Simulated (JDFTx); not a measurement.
Geometry relaxation of Li2O (part 2 of 2)

Continued. System: Li2O (3 atoms in the cell). Method: Kohn-Sham DFT of a periodic cell, LDA, PseudoDojo-SR-LDA-0.4.1-standard, no spin polarisation (JDFTx 1.7.0 (patched build)); cutoff 1142.88 eV, 10×10×10 k-mesh, fermi-dirac of 0.05 eV. The structure derives from a Materials Project entry.

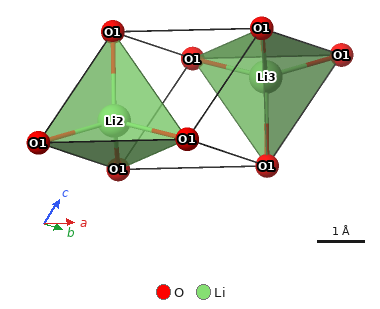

*The geometry at step 3 of the log (polyhedral view of the cell of the calculation, seen at an oblique angle; polyhedra are completed across the faces of the cell; atoms are numbered from 1 in the order of the input).*

**Log, continued**
```
-------- Electronic minimization -----------
Will mix electronic density at each iteration.
	FillingsUpdate:  mu: +0.246098767  nElectrons: 12.000000
	FillingsUpdate:  mu: +0.243266965  nElectrons: 12.000000
SCF: Cycle:  0   F: -30.404684155439092   dF: -8.045e-04   |Residual|: 2.880e-03   |deigs|: 3.138e-03
	FillingsUpdate:  mu: +0.243258678  nElectrons: 12.000000
SCF: Cycle:  1   F: -30.404691861366928   dF: -7.706e-06   |Residual|: 5.512e-04   |deigs|: 4.949e-04
	FillingsUpdate:  mu: +0.243260867  nElectrons: 12.000000
SCF: Cycle:  2   F: -30.404692250855096   dF: -3.895e-07   |Residual|: 9.293e-05   |deigs|: 8.994e-05
	FillingsUpdate:  mu: +0.243262680  nElectrons: 12.000000
SCF: Cycle:  3   F: -30.404692254939075   dF: -4.084e-09   |Residual|: 2.931e-05   |deigs|: 1.078e-05
	FillingsUpdate:  mu: +0.243263392  nElectrons: 12.000000
SCF: Cycle:  4   F: -30.404692255669634   dF: -7.306e-10   |Residual|: 8.038e-06   |deigs|: 2.508e-06
	FillingsUpdate:  mu: +0.243264073  nElectrons: 12.000000
SCF: Cycle:  5   F: -30.404692255729046   dF: -5.941e-11   |Residual|: 4.413e-06   |deigs|: 1.499e-06
SCF: Converged (|Delta E|<1.000000e-09 for 2 iters).

Setting wave functions to eigenvectors of Hamiltonian
# Lattice vectors:
R =
[            0      4.24353      4.24353  ]
[      4.24353            0      4.24353  ]
[      4.24353      4.24353            0  ]
unit cell volume = 152.831

# Strain tensor in Cartesian coordinates:
[   -0.0349293            0            0  ]
[            0   -0.0349293            0  ]
[            0            0   -0.0349293  ]

# Stress tensor in Cartesian coordinates [Eh/a0^3]:
[  3.69005e-07            0            0  ]
[            0  3.69005e-07            0  ]
[            0            0  3.69005e-07  ]

# Ionic positions in lattice coordinates:
ion O  -0.000000000000000   0.000000000000000   0.000000000000000 1
ion Li   0.250000000000000   0.250000000000000   0.250000000000000 1
ion Li   0.750000000000000   0.750000000000000   0.750000000000000 1

# Forces in Cartesian coordinates:
force O  -0.000000000000000  -0.000000000000000   0.000000000000000 1
force Li   0.000000000000000   0.000000000000000  -0.000000000000000 1
force Li   0.000000000000000   0.000000000000000   0.000000000000000 1

# Energy components:
   Eewald =      -19.1430957276316889
       EH =        7.1430275408516133
     Eloc =      -21.3257087179918194
      Enl =      -11.7217687024287489
      Exc =       -7.4506286382769327
 Exc_core =        0.4723322632628642
       KE =       21.6211497264856689
-------------------------------------
     Etot =      -30.4046922557290458
       TS =        0.0000000000000003
-------------------------------------
        F =      -30.4046922557290458

LatticeMinimize: Iter:   3  F: -30.404692255729046  |grad|_K:  1.763e-05  alpha:  1.000e+00  linmin:  1.000e+00

#--- Lowdin population analysis ---
# oxidation-state O -1.295
# oxidation-state Li +0.728 +0.728

-------- Electronic minimization -----------
Will mix electronic density at each iteration.
	FillingsUpdate:  mu: +0.243264073  nElectrons: 12.000000
	FillingsUpdate:  mu: +0.243299425  nElectrons: 12.000000
SCF: Cycle:  0   F: -30.404692256355311   dF: -1.237e-07   |Residual|: 1.438e-05   |deigs|: 1.499e-06
	FillingsUpdate:  mu: +0.243299542  nElectrons: 12.000000
SCF: Cycle:  1   F: -30.404692257365074   dF: -1.010e-09   |Residual|: 1.008e-05   |deigs|: 3.154e-06
	FillingsUpdate:  mu: +0.243299514  nElectrons: 12.000000
SCF: Cycle:  2   F: -30.404692257446875   dF: -8.180e-11   |Residual|: 6.246e-06   |deigs|: 2.711e-06
	FillingsUpdate:  mu: +0.243299487  nElectrons: 12.000000
SCF: Cycle:  3   F: -30.404692257471972   dF: -2.510e-11   |Residual|: 6.846e-06   |deigs|: 2.355e-06
SCF: Converged (|Delta E|<1.000000e-09 for 2 iters).

Setting wave functions to eigenvectors of Hamiltonian
# Lattice vectors:
R =
[            0      4.24338      4.24338  ]
[      4.24338            0      4.24338  ]
[      4.24338      4.24338            0  ]
unit cell volume = 152.815

# Strain tensor in Cartesian coordinates:
[   -0.0349631            0            0  ]
[            0   -0.0349631            0  ]
[            0            0   -0.0349631  ]

# Stress tensor in Cartesian coordinates [Eh/a0^3]:
[  2.98811e-08            0            0  ]
[            0  2.98811e-08            0  ]
[            0            0  2.98811e-08  ]

# Ionic positions in lattice coordinates:
ion O  -0.000000000000000   0.000000000000000   0.000000000000000 1
ion Li   0.250000000000000   0.250000000000000   0.250000000000000 1
ion Li   0.750000000000000   0.750000000000000   0.750000000000000 1

# Forces in Cartesian coordinates:
force O  -0.000000000000000   0.000000000000000  -0.000000000000000 1
force Li   0.000000000000000   0.000000000000000  -0.000000000000000 1
force Li  -0.000000000000000   0.000000000000000  -0.000000000000000 1

# Energy components:
   Eewald =      -19.1437646883053709
       EH =        7.1427106661433815
     Eloc =      -21.3247971266763514
      Enl =      -11.7218199039434303
      Exc =       -7.4506792633087091
 Exc_core =        0.4723322632491335
       KE =       21.6213257953693656
-------------------------------------
     Etot =      -30.4046922574719716
       TS =        0.0000000000000003
-------------------------------------
        F =      -30.4046922574719716

LatticeMinimize: Iter:   4  F: -30.404692257471972  |grad|_K:  1.428e-06  alpha:  1.000e+00  linmin: -1.000e+00

#--- Lowdin population analysis ---
# oxidation-state O -1.295
# oxidation-state Li +0.728 +0.728

-------- Electronic minimization -----------
Will mix electronic density at each iteration.
	FillingsUpdate:  mu: +0.243299487  nElectrons: 12.000000
	FillingsUpdate:  mu: +0.243302250  nElectrons: 12.000000
SCF: Cycle:  0   F: -30.404692256604406   dF: +1.510e-11   |Residual|: 5.837e-06   |deigs|: 1.472e-06
	FillingsUpdate:  mu: +0.243302194  nElectrons: 12.000000
SCF: Cycle:  1   F: -30.404692257412080   dF: -8.077e-10   |Residual|: 5.254e-07   |deigs|: 2.771e-05
	FillingsUpdate:  mu: +0.243302192  nElectrons: 12.000000
SCF: Cycle:  2   F: -30.404692257412549   dF: -4.690e-13   |Residual|: 1.569e-07   |deigs|: 2.521e-05
SCF: Converged (|Delta E|<1.000000e-09 for 2 iters).

Setting wave functions to eigenvectors of Hamiltonian
LatticeMinimize: 	Wolfe criterion not satisfied: alpha: 1  (E-E0)/|gdotd0|: 1.57704  gdotd/gdotd0: -2.77903 (taking cubic step)

-------- Electronic minimization -----------
Will mix electronic density at each iteration.
	FillingsUpdate:  mu: +0.243302192  nElectrons: 12.000000
	FillingsUpdate:  mu: +0.243299801  nElectrons: 12.000000
SCF: Cycle:  0   F: -30.404692256922196   dF: -3.659e-12   |Residual|: 1.126e-06   |deigs|: 3.619e-06
	FillingsUpdate:  mu: +0.243299788  nElectrons: 12.000000
SCF: Cycle:  1   F: -30.404692257492307   dF: -5.701e-10   |Residual|: 9.411e-07   |deigs|: 1.326e-05
SCF: Converged (|Delta E|<1.000000e-09 for 2 iters).

Setting wave functions to eigenvectors of Hamiltonian
# Lattice vectors:
R =
[            0      4.24338      4.24338  ]
[      4.24338            0      4.24338  ]
[      4.24338      4.24338            0  ]
unit cell volume = 152.815

# Strain tensor in Cartesian coordinates:
[   -0.0349634            0            0  ]
[            0   -0.0349634            0  ]
[            0            0   -0.0349634  ]

# Stress tensor in Cartesian coordinates [Eh/a0^3]:
[ -7.66035e-08            0            0  ]
[            0 -7.66035e-08            0  ]
[            0            0 -7.66035e-08  ]

# Ionic positions in lattice coordinates:
ion O  -0.000000000000000  -0.000000000000000   0.000000000000000 1
ion Li   0.250000000000000   0.250000000000000   0.250000000000000 1
ion Li   0.750000000000000   0.750000000000000   0.750000000000000 1

# Forces in Cartesian coordinates:
force O  -0.000000000000000  -0.000000000000000  -0.000000000000000 1
force Li   0.000000000000000  -0.000000000000000  -0.000000000000000 1
force Li  -0.000000000000000   0.000000000000000   0.000000000000000 1

# Energy components:
   Eewald =      -19.1437718600954376
       EH =        7.1426848476981455
     Eloc =      -21.3247507191893497
      Enl =      -11.7218118438990171
      Exc =       -7.4506743267684170
 Exc_core =        0.4723322632489849
       KE =       21.6212993815127845
-------------------------------------
     Etot =      -30.4046922574923073
       TS =        0.0000000000000003
-------------------------------------
        F =      -30.4046922574923073

LatticeMinimize: Iter:   5  F: -30.404692257492307  |grad|_K:  3.660e-06  alpha:  1.362e-01  linmin:  1.000e+00
LatticeMinimize: Converged (|Delta F|<1.000000e-06 for 2 iters).

#--- Lowdin population analysis ---
# oxidation-state O -1.295
# oxidation-state Li +0.728 +0.728

Dumping 'run.eigStats' ...
	eMin: -1.422468 at state 0 ( [ +0.000000 +0.000000 +0.000000 ] spin 0 )
	HOMO: +0.110982 at state 0 ( [ +0.000000 +0.000000 +0.000000 ] spin 0 )
	mu  : +0.243300
	LUMO: +0.294142 at state 30 ( [ +0.000000 +0.500000 +0.500000 ] spin 0 )
	eMax: +0.833314 at state 0 ( [ +0.000000 +0.000000 +0.000000 ] spin 0 )
	HOMO-LUMO gap: +0.183160
	Optical gap  : +0.217386 at state 0 ( [ +0.000000 +0.000000 +0.000000 ] spin 0 )
Done!
```

**Trajectory as extended XYZ (Å, eV, eV/Å), 6 frames, from step=0 to step=5**
```
3
Lattice="0.0000 2.3269 2.3269 2.3269 0.0000 2.3269 2.3269 2.3269 0.0000" Properties=species:S:1:pos:R:3:forces:R:3 step=0 energy=-827.28275
O     0.0000    0.0000    0.0000    0.0000   0.0000   0.0000
Li    1.1634    1.1634    1.1634    0.0000   0.0000   0.0000
Li    3.4903    3.4903    3.4903    0.0000   0.0000   0.0000
3
Lattice="0.0000 2.3161 2.3161 2.3161 0.0000 2.3161 2.3161 2.3161 0.0000" Properties=species:S:1:pos:R:3:forces:R:3 step=1 energy=-827.29959
O     0.0000    0.0000    0.0000    0.0000   0.0000   0.0000
Li    1.1581    1.1581    1.1581    0.0000   0.0000   0.0000
Li    3.4742    3.4742    3.4742    0.0000   0.0000   0.0000
3
Lattice="0.0000 2.2393 2.2393 2.2393 0.0000 2.2393 2.2393 2.2393 0.0000" Properties=species:S:1:pos:R:3:forces:R:3 step=2 energy=-827.35336
O     0.0000    0.0000    0.0000    0.0000   0.0000   0.0000
Li    1.1196    1.1196    1.1196    0.0000   0.0000   0.0000
Li    3.3589    3.3589    3.3589    0.0000   0.0000   0.0000
3
Lattice="0.0000 2.2456 2.2456 2.2456 0.0000 2.2456 2.2456 2.2456 0.0000" Properties=species:S:1:pos:R:3:forces:R:3 step=3 energy=-827.35382
O     0.0000    0.0000    0.0000    0.0000   0.0000   0.0000
Li    1.1228    1.1228    1.1228    0.0000   0.0000   0.0000
Li    3.3684    3.3684    3.3684    0.0000   0.0000   0.0000
3
Lattice="0.0000 2.2455 2.2455 2.2455 0.0000 2.2455 2.2455 2.2455 0.0000" Properties=species:S:1:pos:R:3:forces:R:3 step=4 energy=-827.35382
O     0.0000    0.0000    0.0000    0.0000   0.0000   0.0000
Li    1.1227    1.1227    1.1227    0.0000   0.0000   0.0000
Li    3.3683    3.3683    3.3683    0.0000   0.0000   0.0000
3
Lattice="0.0000 2.2455 2.2455 2.2455 0.0000 2.2455 2.2455 2.2455 0.0000" Properties=species:S:1:pos:R:3:forces:R:3 step=5 energy=-827.35382
O     0.0000    0.0000    0.0000    0.0000   0.0000   0.0000
Li    1.1227    1.1227    1.1227    0.0000   0.0000   0.0000
Li    3.3683    3.3683    3.3683    0.0000   0.0000   0.0000
```

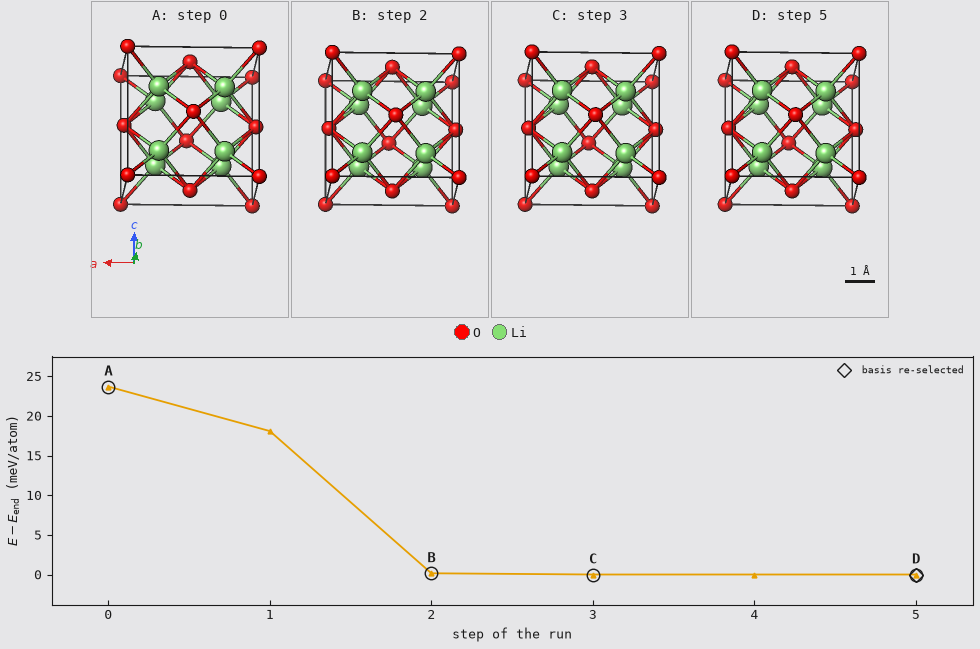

*Frames of the relaxation (ball-and-stick view of the cell 4 times as large as that of the calculation, set on its symmetry axes, seen at an oblique angle) above the curves, on which the letters mark them (steps are counted from 0).*

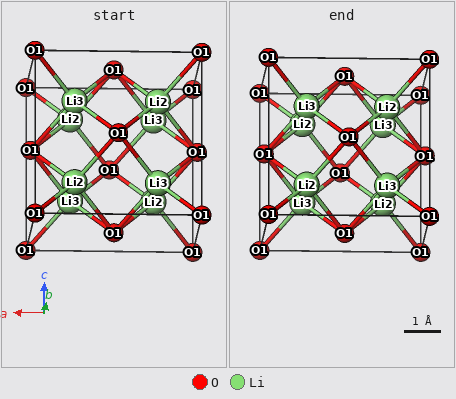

*Before (left) and after (right) the relaxation, at one scale (ball-and-stick view of the cell 4 times as large as that of the calculation, set on its symmetry axes, seen at an oblique angle).*

The atoms keep their places relative to the cell (all moves are under 0.005 Å). The volume changes by −10.1 %, with a = b = c 4.654 → 4.491 Å (−3.5 %). Among the contacts that change: O1–Li2 2.015 → 1.945 Å. The space group stays Fm-3m (No. 225). After 4 geometry steps the energy has fallen by 23.7 meV per atom. All forces vanish by symmetry, so only the cell relaxes. (Atoms are counted from 1 in the order of the input.)

The run was set up as follows.

**Input**
```
include Li2O.lattice
coords-type Lattice
include Li2O.ionpos

ion-species pseudo/O.upf
ion-species pseudo/Li.upf
elec-cutoff 42 336
elec-ex-corr lda-PW
kpoint-folding 10 10 10
elec-smearing Fermi 0.0018374661
elec-n-bands 11
electronic-SCF nIterations 100 energyDiffThreshold 1e-09
electronic-minimize nIterations 30 energyDiffThreshold 1e-7
forces-output-coords Cartesian
lattice-minimize nIterations 40 energyDiffThreshold 1e-6

dump-name run.$VAR
dump End Ecomponents EigStats BandEigs Kpoints Forces Stress
```

**File Li2O.lattice**
```
lattice \
    0.0000000000     4.3971175137     4.3971175137 \
    4.3971175137     0.0000000000     4.3971175137 \
    4.3971175137     4.3971175137     0.0000000000
```

**File Li2O.ionpos**
```
ion O      0.0000000000     0.0000000000     0.0000000000 1
ion Li     0.2500000000     0.2500000000     0.2500000000 1
ion Li     0.7500000000     0.7500000000     0.7500000000 1
```

Run as:
```bash
jdftx -c 1 -i Li2O.in -o Li2O.out
```

**Summary**

| quantity | value |
| --- | --- |
| outcome | converged |
| space group (tolerance 0.01 Å) | Fm-3m (225) |
| electrons treated | 12 |
| free energy | −827.3538 eV |
| gap on the k-point mesh | 4.98 eV |
| pressure | 0.00 GPa |
| final volume | 22.64 Å³ |
| largest force (length of the vector) at the end | under 0.001 eV/Å |
| final cell | a = 3.176 Å, b = 3.176 Å, c = 3.176 Å, α = 60.00°, β = 60.00°, γ = 60.00° |
| hardware | 1 thread of Arm Neoverse V1, 24 GiB of memory available, shared host |
| wall time | 3.4 min |
| peak memory | 0.11 GiB |
